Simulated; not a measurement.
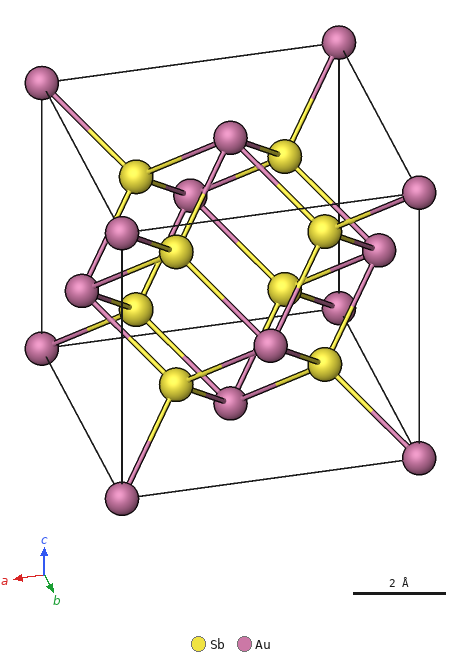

Phonons of solid Sb$_{2}$Au, space group Fm-3m (No. 225), at the zone centre. A ball-and-stick model of the conventional cell (4 times the calculation's cell), seen from a free direction. Lengths and directions refer to the drawn axes.

These are results of DFT LDA, scalar-relativistic, plane waves, PAW, not measurements.

Input file:
```yaml
crystal:
  lattice:
    - [0.0, 3.3619664018, 3.3619664018]
    - [3.3619664018, 0.0, 3.3619664018]
    - [3.3619664018, 3.3619664018, 0.0]
  atoms:
    - { symbol: Sb, position: [0.25, 0.25, 0.25] }
    - { symbol: Sb, position: [0.75, 0.75, 0.75] }
    - { symbol: Au, position: [0.0, 0.0, 0.0] }
basis:
  ecutwfc: 420
kpoints:
  mp_grid: { grid: [12, 12, 12] }
hamiltonian:
  xc: lda
scf:
  occupations: { method: fermi_dirac, width: 0.15 }
output:
  eigenvalues: true
phonons:
  method: dfpt
  eigenvectors: true
```

Run as
```bash
dft run input.yaml --threads 1 --pin off --max-ram 3072MiB --backend cpu --events-out ev --progress --plain --runs-dir out
```

The frequencies depend somewhat on the k-mesh and the smearing.

Give the spectrum at this point.

Answer. The calculation's cell holds 3 atoms, so there are 6 optical modes, in 2 levels. The optical modes span T₁u + T₂g. No level is unstable.

```
level  symmetry  frequency (cm⁻¹)         activity
    1       T₁u                87  infrared-active
    2       T₂g               107     Raman-active
```

In this calculation the crystal has no gap, so free carriers would screen its infrared response.

The displacement patterns (one member of each degenerate set):

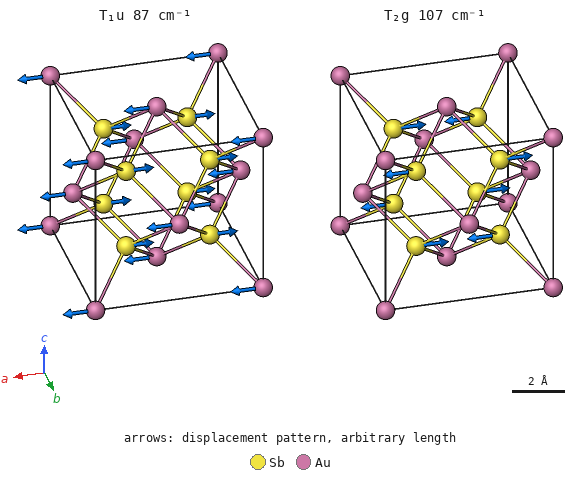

A run of the LDA phonon calculation behind this took 3.2 min (wall time) on one thread of Arm Neoverse N1, with a peak memory of 1.3 GiB. The host was shared, and the program was a development build.
